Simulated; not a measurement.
Single-point calculation, with input and output: Al8Sb8H2O (part 1 of 2)

The run: single-point calculation of Al8Sb8H2O (slab, 19 atoms in the cell). Method and program: DFT PBE+D3(BJ), scalar-relativistic, plane waves, PAW, no spin polarisation.

The structure derives from an entry of the Crystallography Open Database. It belongs to a series of runs on one base structure; here: the whole at its places in the relaxed adsorbed structure. Figures and captions count atoms from 1; the log counts them from 0 in places.

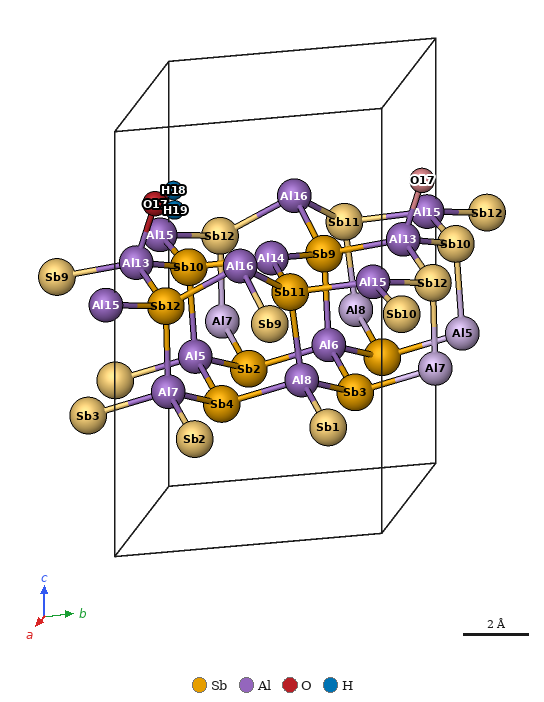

Figure 1. The structure (ball-and-stick view of the cell of the calculation, with the vacuum cut short, seen slightly off an axis; neighbours outside the cell are drawn fainter; atoms are numbered from 1 in the order of the input).

### Summary

| quantity | value |
| --- | --- |
| outcome | converged |
| electrons treated | 152 |
| free energy | −56775.3803 eV |
| work function, top face | 3.22 eV |
| work function, bottom face | 5.25 eV |
| Fermi energy | −0.679 eV |
| gap on the k-point mesh | none (metallic) |
| work function (upper face) | 3.22 eV |
| largest force (length of the vector) | 0.333 eV/Å |
| hardware | 4 threads of Arm Neoverse V2, 24 GiB of memory available, shared host |
| wall time | 11 s (CPU time 40 s) |
| peak memory | 3 GiB |

### Input
```yaml
crystal:
  lattice:
    - [8.6961437644, 0.0, 0.0]
    - [-4.3480718822, 7.531081415, 0.0]
    - [0.0, 0.0, 22.4377322818]
  atoms:
    - { symbol: Sb, position: [0.1666666667, 0.8333333333, 0.3565422699] }
    - { symbol: Sb, position: [0.1666666667, 0.3333333333, 0.3565422699] }
    - { symbol: Sb, position: [0.6666666667, 0.8333333333, 0.3565422699] }
    - { symbol: Sb, position: [0.6666666667, 0.3333333333, 0.3565422699] }
    - { symbol: Al, position: [0.3333333333, 0.1666666667, 0.3960982484] }
    - { symbol: Al, position: [0.3333333333, 0.6666666667, 0.3960982484] }
    - { symbol: Al, position: [0.8333333333, 0.1666666667, 0.3960982484] }
    - { symbol: Al, position: [0.8333333333, 0.6666666667, 0.3960982484] }
    - { symbol: Sb, position: [0.2956275122, 0.6409114684, 0.5225756766] }
    - { symbol: Sb, position: [0.3154778587, 0.138697821, 0.5220892238] }
    - { symbol: Sb, position: [0.8195390771, 0.6209413907, 0.5210442555] }
    - { symbol: Sb, position: [0.8289921432, 0.1570052723, 0.5173698835] }
    - { symbol: Al, position: [0.4950920174, -0.0218117211, 0.5517475486] }
    - { symbol: Al, position: [0.4784754151, 0.4814320993, 0.5399594441] }
    - { symbol: Al, position: [-0.0281935865, -0.0384678705, 0.5395104758] }
    - { symbol: Al, position: [-0.0208398302, 0.465605123, 0.5791255673] }
    - { symbol: O, position: [0.5478044563, 0.05932109, 0.6379680144] }
    - { symbol: H, position: [0.4753974378, 0.1136401334, 0.6476877453] }
    - { symbol: H, position: [0.6730729297, 0.1584505091, 0.6382851177] }
basis:
  ecutwfc: 420
kpoints:
  mp_grid: { grid: [2, 2, 1] }
hamiltonian:
  xc: pbe
  dispersion: d3bj
scf:
  occupations: { method: gaussian, width: 0.05 }
output:
  forces: true
  eigenvalues: true
  write_density: true
  volumetric_format: npy
efield:
  axis: 3
  dipole_correction: true
  ramp_width: 0.04
```

Command:
```bash
dft run input.yaml --threads 4 --pin off --max-ram 10240MiB --backend cpu --events-out ev --progress --plain --runs-dir out
```

### Output
```
Engine: dft, aarch64-unknown-linux-gnu
Pseudopotentials: kind: paw
Pseudopotential: Sb, paw, valence charge 15, recommended cutoff 420 eV (normal), Sb.paw
Pseudopotential: Al, paw, valence charge 3, recommended cutoff 420 eV (normal), Al.paw
Pseudopotential: O, paw, valence charge 6, recommended cutoff 420 eV (normal), O.paw
Pseudopotential: H, paw, valence charge 1, recommended cutoff 420 eV (normal), H.paw
Functional definition: PBE
  parameter kappa = 0.804
  parameter beta = 0.06672455060314922
  exchange = pbe_x(kappa = kappa, mu = beta*pi^2/3)
  correlation = pbe_c(beta = beta)
Crystal: 19 atoms, lattice volume = 1469.478 Å³
Basis set: ecut = 420 eV, 28917 PW (Γ), exchange–correlation on 120×120×300 points (8 copies of the dense FFT grid, shifted against one another)
Bands: 95, of which v1, the nominal top of the filled ones, is band 76 counted from 1 (75 counted from 0)
Symmetry: 1 space group operations
Space group: P1 (ITA 1), of the structure as read, at distance tolerance 1.1e-4 Å
k-points: 4
Non-local potential: Sb, projectors of the file, l = 0: 2, l = 1: 2, l = 2: 2, l = 3: 2
Non-local potential: Al, projectors of the file, l = 0: 2, l = 1: 2, l = 2: 1
Non-local potential: O, projectors of the file, l = 0: 2, l = 1: 2, l = 2: 1
Non-local potential: H, projectors of the file, l = 0: 2, l = 1: 1
PAW form: soft (Blöchl's): semilocal exchange-correlation on the pseudo side does not see the compensation charge
PAW one-centre angular grid: Sb, 590 points (default); XC on 64 Gauss nodes
PAW one-centre angular grid: Al, 110 points (default); XC on 64 Gauss nodes
PAW one-centre angular grid: O, 110 points (default); XC on 64 Gauss nodes
PAW one-centre angular grid: H, 110 points (default); XC on 64 Gauss nodes
Initial density: superposition of atomic densities (neutral atoms: chi_scale 0, normalization atom), corrected by the library's trained network
Initial wavefunctions: pseudopotential atomic-orbital guess
Functional: x = pbe(κ = 0.804, μ = 0.2195149727645171), c = pbe(β = 0.06672455060314922)
SCF iter   1: F=—  HF=-56775.533139 eV  |F-HF|=—  |Δ(HF+E_count)|=         —  Δρ=3.02e-3  dr2=2.01e0  ethr=1.77e-3  p=0.568 e·Å  D=6.99e-2 V/Å  ΔV_dip=-1.57 eV  dr2_dipole=7.44e-1  V_vac-E_F(+/−)=3.73/5.30 eV  ⟨swp⟩=8.8  Hψ=1836  notcnv=0  defer=20
efield: sawtooth ramp at fractional position 0.9821 (placed from the atoms, in the widest stretch of the axis that holds none; the zero of the levels goes with the place), width 0.0400; the density the first Hamiltonian is built on has a dipole p = 0.568 e·Å; the dipole correction subtracts the counter field D = 6.99e-2 V/Å, which shifts the + side's vacuum level by -1.57 eV against the − side's; the planar-averaged density in the ramp window peaks in size at 3.8e-5 e/Å³
preconditioner: auto → Resta (q_TF=auto, 1.869 Å⁻¹)  ε∞=2.3  [insulator: Δε(μ)=0.201 eV  Ē_g=7.192 eV  σ=0.050 eV  W_gap=1.00  n_scr=174 (ndim 8)  ℏωp=8.1 eV  f_vac=0.606  D(μ)=0.23/eV (n_scr^D=0)  ε∞_Penn≈2.3  vacuum switching on, ρ_ref=3.8e-3 e/Å³]
SCF iter   2: F=—  HF=-56777.273890 eV  |F-HF|=—  |Δ(HF+E_count)|=    1.74e0  Δρ=9.33e-3  dr2=2.63e1  ethr=1.32e-3  p=1.362 e·Å  D=1.68e-1 V/Å  ΔV_dip=-3.76 eV  dr2_dipole=1.09e1  V_vac-E_F(+/−)=2.18/5.94 eV  ⟨swp⟩=3.0  Hψ=549  notcnv=0  defer=50  recentre
preconditioner: auto → LDOS  [metal: Δε(μ)=0.009 eV  Ē_g=6.954 eV  σ=0.050 eV  W_gap=0.10  n_scr=174 (ndim 8)  ℏωp=8.1 eV  f_vac=0.606  D(μ)=14.13/eV (n_scr^D=50)  β→1.0]
SCF iter   3: F=—  HF=-56775.393606 eV  |F-HF|=—  |Δ(HF+E_count)|=    1.88e0  Δρ=1.41e-3  dr2=3.50e-1  ethr=1.32e-3  p=0.657 e·Å  D=8.09e-2 V/Å  ΔV_dip=-1.82 eV  dr2_dipole=1.21e-1  V_vac-E_F(+/−)=3.51/5.32 eV  ⟨swp⟩=3.0  Hψ=519  notcnv=0  defer=26
SCF iter   4: F=—  HF=-56775.392246 eV  |F-HF|=—  |Δ(HF+E_count)|=   1.36e-3  Δρ=1.49e-3  dr2=2.57e-1  ethr=2.30e-4  p=0.736 e·Å  D=9.06e-2 V/Å  ΔV_dip=-2.03 eV  dr2_dipole=6.39e-2  V_vac-E_F(+/−)=3.23/5.27 eV  ⟨swp⟩=2.2  Hψ=463  notcnv=0  defer=51
SCF iter   5: F=—  HF=-56775.381413 eV  |F-HF|=—  |Δ(HF+E_count)|=   1.08e-2  Δρ=4.93e-4  dr2=1.45e-2  ethr=1.69e-4  p=0.731 e·Å  D=9.00e-2 V/Å  ΔV_dip=-2.02 eV  dr2_dipole=2.37e-3  V_vac-E_F(+/−)=3.25/5.27 eV  ⟨swp⟩=1.0  Hψ=329  notcnv=0  defer=51
SCF iter   6: F=—  HF=-56775.381397 eV  |F-HF|=—  |Δ(HF+E_count)|=   1.57e-5  Δρ=3.66e-4  dr2=1.27e-2  ethr=9.53e-6  p=0.728 e·Å  D=8.96e-2 V/Å  ΔV_dip=-2.01 eV  dr2_dipole=2.69e-3  V_vac-E_F(+/−)=3.25/5.26 eV  ⟨swp⟩=2.0  Hψ=369  notcnv=0  defer=51
SCF iter   7: F=—  HF=-56775.380930 eV  |F-HF|=—  |Δ(HF+E_count)|=   4.67e-4  Δρ=2.53e-4  dr2=4.64e-3  ethr=8.33e-6  p=0.731 e·Å  D=9.00e-2 V/Å  ΔV_dip=-2.02 eV  dr2_dipole=6.94e-4  V_vac-E_F(+/−)=3.24/5.26 eV  ⟨swp⟩=1.0  Hψ=329  notcnv=0  defer=51
SCF iter   8: F=—  HF=-56775.380502 eV  |F-HF|=—  |Δ(HF+E_count)|=   4.28e-4  Δρ=1.27e-4  dr2=8.73e-4  ethr=3.05e-6  p=0.734 e·Å  D=9.04e-2 V/Å  ΔV_dip=-2.03 eV  dr2_dipole=2.21e-6  V_vac-E_F(+/−)=3.23/5.26 eV  ⟨swp⟩=1.2  Hψ=330  notcnv=0  defer=51
SCF iter   9: F=—  HF=-56775.380389 eV  |F-HF|=—  |Δ(HF+E_count)|=   1.13e-4  Δρ=6.70e-5  dr2=2.87e-4  ethr=5.74e-7  p=0.735 e·Å  D=9.05e-2 V/Å  ΔV_dip=-2.03 eV  dr2_dipole=1.29e-5  V_vac-E_F(+/−)=3.22/5.26 eV  ⟨swp⟩=2.0  Hψ=416  notcnv=0  defer=51
SCF iter  10: F=—  HF=-56775.380361 eV  |F-HF|=—  |Δ(HF+E_count)|=   2.82e-5  Δρ=5.69e-5  dr2=3.49e-4  ethr=1.88e-7  p=0.735 e·Å  D=9.05e-2 V/Å  ΔV_dip=-2.03 eV  dr2_dipole=7.79e-5  V_vac-E_F(+/−)=3.22/5.25 eV  ⟨swp⟩=2.0  Hψ=452  notcnv=0  defer=51
SCF iter  11: F=—  HF=-56775.380338 eV  |F-HF|=—  |Δ(HF+E_count)|=   2.26e-5  Δρ=1.35e-5  dr2=6.17e-6  ethr=1.88e-7  p=0.735 e·Å  D=9.05e-2 V/Å  ΔV_dip=-2.03 eV  dr2_dipole=1.50e-7  V_vac-E_F(+/−)=3.22/5.25 eV  ⟨swp⟩=1.2  Hψ=330  notcnv=0  defer=51
SCF iter  12: F=—  HF=-56775.380332 eV  |F-HF|=—  |Δ(HF+E_count)|=   5.84e-6  Δρ=1.00e-5  dr2=2.67e-6  ethr=4.06e-9  p=0.735 e·Å  D=9.05e-2 V/Å  ΔV_dip=-2.03 eV  dr2_dipole=1.40e-7  V_vac-E_F(+/−)=3.22/5.25 eV  ⟨swp⟩=2.5  Hψ=516  notcnv=0  defer=51
SCF iter  13: F=—  HF=-56775.380333 eV  |F-HF|=—  |Δ(HF+E_count)|=   5.96e-7  Δρ=4.07e-6  dr2=6.98e-7  ethr=1.76e-9  p=0.735 e·Å  D=9.05e-2 V/Å  ΔV_dip=-2.03 eV  dr2_dipole=1.19e-8  V_vac-E_F(+/−)=3.22/5.25 eV  ⟨swp⟩=2.0  Hψ=468  notcnv=0  defer=51
SCF iter  14: F=—  HF=-56775.380333 eV  |F-HF|=—  |Δ(HF+E_count)|=   4.22e-7  Δρ=2.26e-6  dr2=2.05e-7  ethr=4.60e-10  p=0.735 e·Å  D=9.05e-2 V/Å  ΔV_dip=-2.03 eV  dr2_dipole=1.73e-13  V_vac-E_F(+/−)=3.22/5.25 eV  ⟨swp⟩=2.0  Hψ=471  notcnv=0  defer=51
SCF iter  15: F=-56775.380334 eV  HF=-56775.380334 eV  |F-HF|=1.18e-8  |Δ(HF+E_count)|=   1.11e-7  Δρ=1.32e-6  dr2=7.76e-8  ethr=6.58e-11  p=0.735 e·Å  D=9.05e-2 V/Å  ΔV_dip=-2.03 eV  dr2_dipole=4.40e-10  V_vac-E_F(+/−)=3.22/5.25 eV  ⟨swp⟩=21.0  Hψ=2299  notcnv=0
SCF 1 converged in 15 iterations: F = -56775.380334 eV  dr2 = 7.76e-8
  greatest PAW one-centre occupation: 0.995 electrons in one spin orbital (limit 2), on the Sb atom at site 2 (counted from 0), in its partial waves of l = 2
```

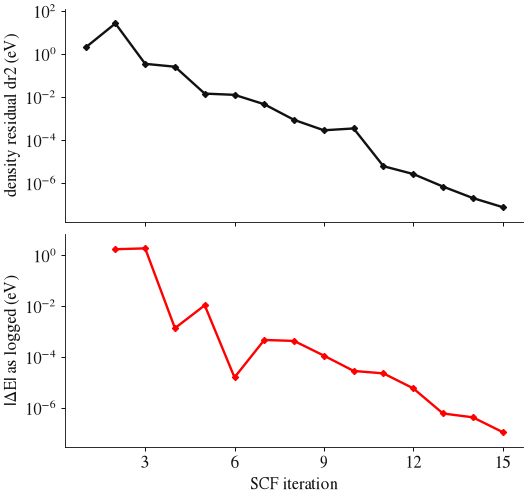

Figure 2. Convergence of the self-consistent field: density residual dr2 and size of the energy change against the SCF iteration. The residual comes down, with one marked jump up, by a factor of about 15, at step 2.

```
SCF converged after 15 iterations
Free energy (F): -56775.380334 eV
Harris-Foulkes:  -56775.380334 eV  (|F-HF|=1.18e-8)
Internal energy: -56775.353332 eV  (E = F + TS)
E sigma→0 (E₀):  -56775.366833 eV
Entropy (-TS):   -0.027001 eV (-1.421 meV/atom)
Fermi energy:    -0.679143 eV
Dipole field:    D = 0.090485 V/Å  (p = 0.734813 e·Å, saw-weighted, corrected)
Work function:   Φ+ = 3.2230 eV   Φ− = 5.2533 eV
Levels:          The Fermi level and band energies are counted from a zero that moves with the ramp; work functions are not
--- Per-component energies (eV) ---
  E_band       = -2746.475994
  E_kinetic    = 2028.229317
  E_local      = -71214.140509  (includes V_loc(G=0)·N_el)
  E_nonlocal   = 3042.234122
  E_hartree    = 34262.540337
  E_xc         = -1502.789760
  E_vxc        = -1099.866653  (∫ρ·V_xc dr)
  E_paw        = -40512.169804  (= ΣΔE_a)
  E_vpaw       = -4042.680242  (= ΣTr[D̂ρ^β])
  E_aug_tail   = 0.000099  (compensation charges beyond the density's cutoff)
  E_efield     = 0.033245  (sawtooth field / dipole correction)
  E_vefield    = 14.653541  (∫n·V_field dr)
  E_ewald      = 17124.358720
  E_disp       = -3.649099  (pairwise vdW)
  E_smearing   = -0.027001  (= −TS)
  E_closure    = 0.000000  (closes the sum)
  Σ components = -56775.380334   (vs F -56775.380334, Δ=0.00e0)
```
